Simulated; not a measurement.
CeMg

```
Ce Mg
1.0
     3.81843    0.00000    0.00000
     0.00000    3.81843    0.00000
     0.00000    0.00000    3.81843
Ce Mg
1 1
Direct
  0.50000 0.50000 0.50000
  0.00000 0.00000 0.00000
```

Space group Pm-3m; the SCF solution may not be the lowest one; no Hubbard U on the f states and no spin–orbit coupling; spin-polarised.

All numbers below come from an electronic-structure code, Kohn-Sham DFT of a periodic cell, PBE, built-in PAW.

Core electrons are frozen (PAW), and the valence fields are smoothed inside the atomic spheres.

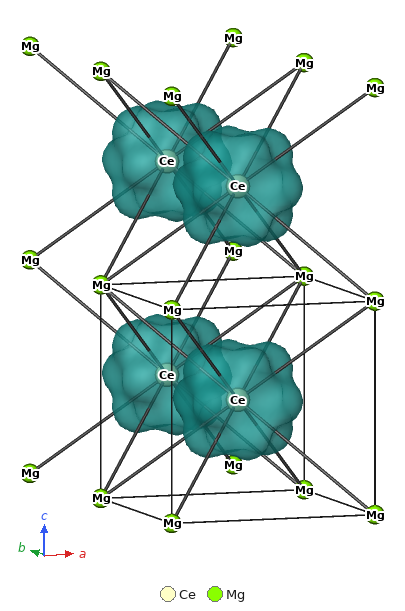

Figure 1. Isosurface of the magnetisation density (up minus down) at +0.01 e/Å³ (teal), seen slightly off an axis. Sticks mark near contacts.

**Which atoms carry the moments, and with what signs?**

The spin density sits on Ce: +0.6 μB in one cell of 2 atoms: parallel moments, as they must be, since the calculation's own cell holds one magnetic site. The cell of the calculation (2 atoms) carries 0.6 μB of net spin moment.

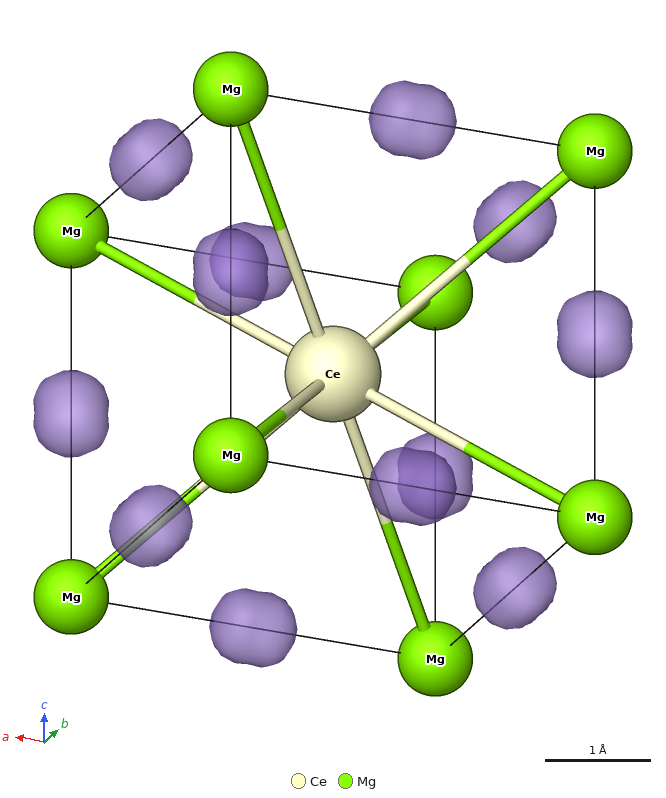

Figure 2. Isosurface of the electron localisation function at 0.75 (purple), seen at an oblique angle. Core shells and regions of very low density are left out. Sticks mark near contacts.

**Describe the localisation domains.**

The ELF exceeds this value in three pockets between the atoms, centred on no nucleus (multi-centre or interstitial), counted in one cell of 2 atoms. Regions shared between cells count once. Along the contacts the grid gives the following. Ce–Mg (3.31 Å): the ELF is about 0.15 at the midpoint: no localised pair shows between them.

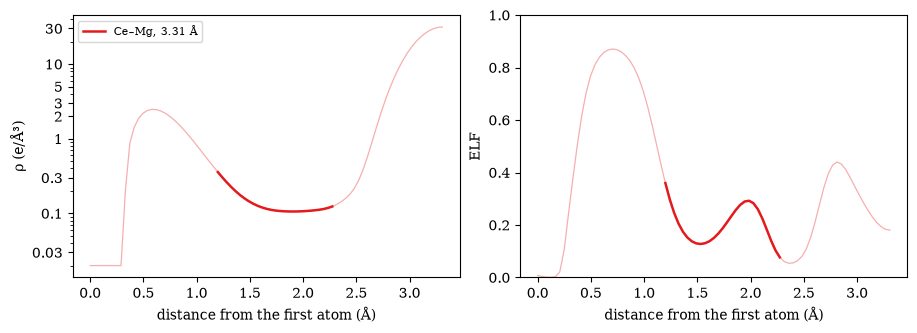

Figure 3. Valence charge density (pseudo) and electron localisation function along straight lines between neighbouring atoms. Thin, pale parts lie inside the atomic spheres.

**What can be read from the curves?**

Ce–Mg (3.31 Å): ρ at the midpoint is about 0.12 e/Å³; the ELF is about 0.15 at the midpoint; no localised pair shows between them.

Cost: the PBE single point behind this (2 atoms in its input) took 3 s of wall time on 2 threads of Arm Neoverse V2, with a peak memory of 0.36 GiB. Command: `dft run input.yaml --threads 2 --pin off --max-ram 5120MiB --backend cpu --events-out ev --progress --plain --runs-dir out`. The host was shared, and the program was a development build.
